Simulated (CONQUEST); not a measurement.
Geometry relaxation, with input and output: Li (part 2 of 2)

Continued. System: Li (Im-3m, 2 atoms in the cell). Method: Kohn-Sham DFT of a periodic cell, PBE with D2, PseudoDojo NC PBE, no spin polarisation (CONQUEST 1.3); 4×4×4 k-mesh, fermi-dirac of 0.05 eV. The structure derives from an entry of the Crystallography Open Database.

Geometry of the input (Å; fractional positions):
```
3.5093  0.0000  0.0000
0.0000  3.5093  0.0000
0.0000  0.0000  3.5093
Li 0.0000  0.0000  0.0000
Li 0.5000  0.5000  0.5000
```

### What the program printed, continued
```
      force: Maximum force :        0.00000000(Ha/a0) on atom         1 in z direction
      force: Force Residual:        0.00000000 Ha/a0
      force: Total stress:          0.06713559     0.06713559     0.06713559 GPa
      force: Average pressure:     -0.06713559 GPa

      get_E_and_F: Change in energy during last step of electronic optimisation:  0.29148E-08
      PulayMixSC: Starting Pulay mixing, A_up =  0.500 A_dn =  0.500
      PulayMixSC: Spin non-polarised calculation.
          Harris-Foulkes Energy            :       -14.408010817513270 Ha
          Free Energy (E-TS)               :       -14.408846268623003 Ha
      PulayMixSC: Pulay iteration     1 residual:              0.30674E-03
          Harris-Foulkes Energy            :       -14.408006776862466 Ha
          Free Energy (E-TS)               :       -14.408842252790064 Ha
      PulayMixSC: Pulay iteration     2 residual:              0.14254E-03
          Harris-Foulkes Energy            :       -14.408005519700673 Ha
          Free Energy (E-TS)               :       -14.408841017305882 Ha
      PulayMixSC: Pulay iteration     3 residual:              0.30464E-05
          Harris-Foulkes Energy            :       -14.408005529698420 Ha
          Free Energy (E-TS)               :       -14.408841027799019 Ha
      PulayMixSC: Pulay iteration     4 residual:              0.12079E-07
      PulayMixSC: Reached SCF tolerance of  0.12079E-07 after      4 iterations
      | Number of electrons      =         6.000070
      | GS Energy as E-(1/2)TS   =       -14.408423278748719 Ha
      | Free Energy as E-TS      =       -14.408841027799019 Ha
      |* Harris-Foulkes energy   =       -14.408005529698420 Ha
      |* DFT total energy        =       -14.408005529698064 Ha

      force: Forces on atoms (Ha/a0)
      force:  Atom   X              Y              Z
      force:     1  -0.0000000000   0.0000000000  -0.0000000000
      force:     2  -0.0000000000  -0.0000000000   0.0000000000

      force: Maximum force :        0.00000000(Ha/a0) on atom         1 in z direction
      force: Force Residual:        0.00000000 Ha/a0
      force: Total stress:          0.02273131     0.02273131     0.02273131 GPa
      force: Average pressure:     -0.02273131 GPa

      get_E_and_F: Change in energy during last step of electronic optimisation: -0.99977E-08

      safemin_full: exit after    8 iterations with enthalpy      -14.4080055297 Ha

      Simulation cell dimensions:     6.2535 a0 x     6.2535 a0 x     6.2535 a0

      Atomic coordinates (a0)
         Atom         X         Y         Z  Species
            1   -0.0000    0.0000   -0.0000        1
            2    3.1268    3.1268    3.1268        1

    GeomOpt - Iter:    1 MaxF:   0.00000000 Ha/a0 H:     -14.40800553 Ha MaxS:   0.02273131 GPa/
    Force Residual:              0.00000000 Ha/a0
    Maximum force:               0.00000000 Ha/a0
    Force tolerance:             0.00100000 Ha/a0
    Maximum stress:              0.02273131 GPa
    Stress tolerance:            0.20000000 GPa
    Change in stress:            2.17626867 GPa
    Enthalpy change:            -0.00164909 Ha
    Enthalpy tolerance:          0.00001000 Ha

      safemin_full: seeking bracketing triplet of points

      PulayMixSC: Starting Pulay mixing, A_up =  0.500 A_dn =  0.500
      PulayMixSC: Spin non-polarised calculation.
          Harris-Foulkes Energy            :       -14.408005769339704 Ha
          Free Energy (E-TS)               :       -14.408841287924391 Ha
      PulayMixSC: Pulay iteration     1 residual:              0.66943E-04
          Harris-Foulkes Energy            :       -14.408005708139763 Ha
          Free Energy (E-TS)               :       -14.408841233166218 Ha
      PulayMixSC: Pulay iteration     2 residual:              0.31097E-04
          Harris-Foulkes Energy            :       -14.408005768512623 Ha
          Free Energy (E-TS)               :       -14.408841299249506 Ha
      PulayMixSC: Pulay iteration     3 residual:              0.66463E-06
      PulayMixSC: Reached SCF tolerance of  0.66463E-06 after      3 iterations
      | Number of electrons      =         6.000068
      | GS Energy as E-(1/2)TS   =       -14.408423533881065 Ha
      | Free Energy as E-TS      =       -14.408841299249506 Ha
      |* Harris-Foulkes energy   =       -14.408005768512623 Ha
      |* DFT total energy        =       -14.408005768574098 Ha
      get_E_and_F: Change in energy during last step of electronic optimisation: -0.60373E-07
      PulayMixSC: Starting Pulay mixing, A_up =  0.500 A_dn =  0.500
      PulayMixSC: Spin non-polarised calculation.
          Harris-Foulkes Energy            :       -14.408005607209834 Ha
          Free Energy (E-TS)               :       -14.408841159297429 Ha
      PulayMixSC: Pulay iteration     1 residual:              0.67032E-04
          Harris-Foulkes Energy            :       -14.408004920655751 Ha
          Free Energy (E-TS)               :       -14.408840475099018 Ha
      PulayMixSC: Pulay iteration     2 residual:              0.31133E-04
          Harris-Foulkes Energy            :       -14.408004982479669 Ha
          Free Energy (E-TS)               :       -14.408840542698346 Ha
      PulayMixSC: Pulay iteration     3 residual:              0.66968E-06
      PulayMixSC: Reached SCF tolerance of  0.66968E-06 after      3 iterations
      | Number of electrons      =         6.000067
      | GS Energy as E-(1/2)TS   =       -14.408422762589007 Ha
      | Free Energy as E-TS      =       -14.408840542698346 Ha
      |* Harris-Foulkes energy   =       -14.408004982479669 Ha
      |* DFT total energy        =       -14.408004982541391 Ha
      get_E_and_F: Change in energy during last step of electronic optimisation: -0.61824E-07

      safemin_full: Interpolating minimum

      PulayMixSC: Starting Pulay mixing, A_up =  0.500 A_dn =  0.500
      PulayMixSC: Spin non-polarised calculation.
          Harris-Foulkes Energy            :       -14.408006203583767 Ha
          Free Energy (E-TS)               :       -14.408841738979115 Ha
      PulayMixSC: Pulay iteration     1 residual:              0.79138E-04
          Harris-Foulkes Energy            :       -14.408005786097512 Ha
          Free Energy (E-TS)               :       -14.408841313887102 Ha
      PulayMixSC: Pulay iteration     2 residual:              0.36771E-04
          Harris-Foulkes Energy            :       -14.408005574134165 Ha
          Free Energy (E-TS)               :       -14.408841095202453 Ha
      PulayMixSC: Pulay iteration     3 residual:              0.78595E-06
      PulayMixSC: Reached SCF tolerance of  0.78595E-06 after      3 iterations
      | Number of electrons      =         6.000068
      | GS Energy as E-(1/2)TS   =       -14.408423334668310 Ha
      | Free Energy as E-TS      =       -14.408841095202453 Ha
      |* Harris-Foulkes energy   =       -14.408005574134165 Ha
      |* DFT total energy        =       -14.408005574017867 Ha

      force: Forces on atoms (Ha/a0)
      force:  Atom   X              Y              Z
      force:     1  -0.0000000001   0.0000000001  -0.0000000049
      force:     2  -0.0000000004  -0.0000000008   0.0000000043

      force: Maximum force :        0.00000000(Ha/a0) on atom         1 in z direction
      force: Force Residual:        0.00000000 Ha/a0
      force: Total stress:          0.00206659     0.00206659     0.00206659 GPa
      force: Average pressure:     -0.00206659 GPa

      get_E_and_F: Change in energy during last step of electronic optimisation:  0.21196E-06

WARNING: Electronic structure dE is similar to atom movement dE; increase tolerance      0.000000211963     -0.000000044436

      PulayMixSC: Starting Pulay mixing, A_up =  0.500 A_dn =  0.500
      PulayMixSC: Spin non-polarised calculation.
          Harris-Foulkes Energy            :       -14.408005820107364 Ha
          Free Energy (E-TS)               :       -14.408841351652557 Ha
      PulayMixSC: Pulay iteration     1 residual:              0.30952E-04
          Harris-Foulkes Energy            :       -14.408005839435914 Ha
          Free Energy (E-TS)               :       -14.408841373975742 Ha
      PulayMixSC: Pulay iteration     2 residual:              0.14375E-04
          Harris-Foulkes Energy            :       -14.408005881249885 Ha
          Free Energy (E-TS)               :       -14.408841418441618 Ha
      PulayMixSC: Pulay iteration     3 residual:              0.30815E-06
      PulayMixSC: Reached SCF tolerance of  0.30815E-06 after      3 iterations
      | Number of electrons      =         6.000069
      | GS Energy as E-(1/2)TS   =       -14.408423649845751 Ha
      | Free Energy as E-TS      =       -14.408841418441618 Ha
      |* Harris-Foulkes energy   =       -14.408005881249885 Ha
      |* DFT total energy        =       -14.408005881283600 Ha

      force: Forces on atoms (Ha/a0)
      force:  Atom   X              Y              Z
      force:     1  -0.0000000001   0.0000000002  -0.0000000078
      force:     2  -0.0000000006  -0.0000000012   0.0000000069

      force: Maximum force :        0.00000001(Ha/a0) on atom         1 in z direction
      force: Force Residual:        0.00000001 Ha/a0
      force: Total stress:         -0.01463361    -0.01463361    -0.01463361 GPa
      force: Average pressure:      0.01463361 GPa

      get_E_and_F: Change in energy during last step of electronic optimisation: -0.41814E-07

      safemin_full: exit after    4 iterations with enthalpy      -14.4080058812 Ha

      Simulation cell dimensions:     6.2498 a0 x     6.2498 a0 x     6.2498 a0

      Atomic coordinates (a0)
         Atom         X         Y         Z  Species
            1   -0.0000    0.0000   -0.0000        1
            2    3.1249    3.1249    3.1249        1

    GeomOpt - Iter:    2 MaxF:   0.00000001 Ha/a0 H:     -14.40800588 Ha MaxS:   0.01463361 GPa/
    Force Residual:              0.00000001 Ha/a0
    Maximum force:               0.00000001 Ha/a0
    Force tolerance:             0.00100000 Ha/a0
    Maximum stress:              0.01463361 GPa
    Stress tolerance:            0.20000000 GPa
    Change in stress:            0.00813788 GPa
    Enthalpy change:            -0.00000035 Ha
    Enthalpy tolerance:          0.00001000 Ha

    GeomOpt converged in    2 iterations
    full_cg_run: Maximum stress below threshold:            0.01463361 GPa
    full_cg_run: Maximum force below threshold:             0.00000001 Ha/a0

    BIBLIOGRAPHY: Please consider citing the following references in the conquest.bib file

    CONQUEST:         Bowler2002pt, Miyazaki2004, Nakata2020
    Basis:            Bowler2019
    DM:               Bowler:2006xr
    Pseudopotentials: Hamann2013, Bowler2019
    Cell optimisation:Pfrommer1997
    XC functional:    Perdew1996

    Warnings written to file Conquest_warnings; please check
```

### File coords.dat
```
    6.6316158891     0.0000000000     0.0000000000
    0.0000000000     6.6316158891     0.0000000000
    0.0000000000     0.0000000000     6.6316158891
2
  0.0000000000   0.0000000000   0.0000000000 1 T T T
  0.5000000000   0.5000000000   0.5000000000 1 T T T
```

### File coord_next.dat
```
      6.24982857083849819      0.00000000000000000      0.00000000000000000
      0.00000000000000000      6.24982857083752208      0.00000000000000000
      0.00000000000000000      0.00000000000000000      6.24982857083725296
       2
     -0.00000000000342301      0.00000000000509716     -0.00000000015900212     1  T  T  T
      0.49999999998137312      0.49999999995909067      0.50000000013992163     1  T  T  T
```

### Trajectory as extended XYZ (Å, eV, eV/Å), 3 frames, from step=0 to step=2
```
2
Lattice="3.5093 0.0000 0.0000 0.0000 3.5093 0.0000 0.0000 0.0000 3.5093" Properties=species:S:1:pos:R:3:forces:R:3 step=0 energy=-392.01693
Li    0.0000    0.0000    0.0000    0.0000   0.0000   0.0000
Li    1.7547    1.7547    1.7547    0.0000   0.0000   0.0000
2
Lattice="3.3092 0.0000 0.0000 0.0000 3.3092 0.0000 0.0000 0.0000 3.3092" Properties=species:S:1:pos:R:3:forces:R:3 step=1 energy=-392.06180
Li    0.0000    0.0000    0.0000    0.0000   0.0000   0.0000
Li    1.6546    1.6546    1.6546    0.0000   0.0000   0.0000
2
Lattice="3.3073 0.0000 0.0000 0.0000 3.3073 0.0000 0.0000 0.0000 3.3073" Properties=species:S:1:pos:R:3:forces:R:3 step=2 energy=-392.06181
Li    0.0000    0.0000    0.0000    0.0000   0.0000   0.0000
Li    1.6536    1.6536    1.6536    0.0000   0.0000   0.0000
```

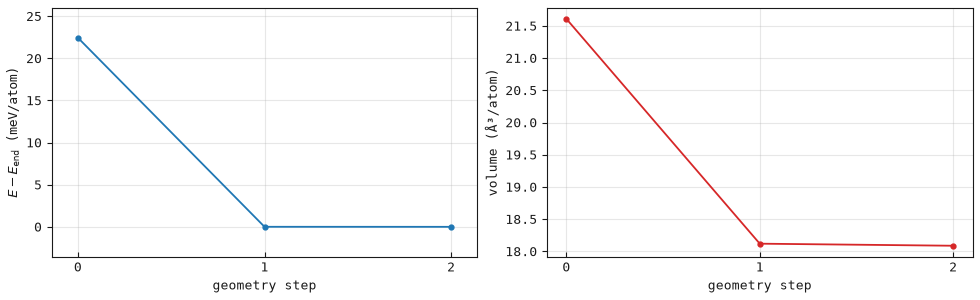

Fig. 1: Progress of the relaxation, step by step (steps are counted from 0).

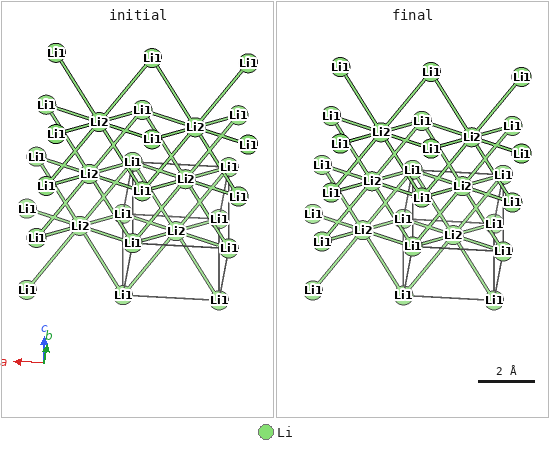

Fig. 2: Before (left) and after (right) the relaxation, at one scale (ball-and-stick view of the cell of the calculation, repeated 2 × 3 × 1, seen at an oblique angle). No atom moves by more than 0.005 Å relative to the cell. Cell: a = b = c 3.509 → 3.307 Å (−5.8 %). Volume −16.3 %. Among the contacts that change: Li1–Li2 3.039 → 2.864 Å. The space group stays Im-3m (No. 229). Over 2 geometry steps the energy falls by 22.4 meV per atom. All forces vanish by symmetry, so only the cell relaxes. (Atoms are counted from 1 in the order of the input.)

### Summary

```csv
quantity,value
outcome,converged
space group (tolerance 0.01 Å),Im-3m (229)
electrons treated,6
free energy,−392.0845 eV
Fermi energy,−6.814 eV
gap on the k-point mesh,none (metallic)
pressure,0.01 GPa
final volume,36.17 Å³
largest force (length of the vector) at the end,under 0.001 eV/Å
final cell,"a = 3.307 Å, b = 3.307 Å, c = 3.307 Å, α = 90.00°, β = 90.00°, γ = 90.00°"
```

Further notes kept with the run: full_cg_run:: Maximum force below threshold; consider only optimising cell; safemin_full:: Electronic structure dE is similar to atom movement dE; increase tolerance 0.000000211963 -0.000000044436.

Hardware used: one thread of Intel Xeon 6975P-C (Granite Rapids). The host was shared with other jobs.
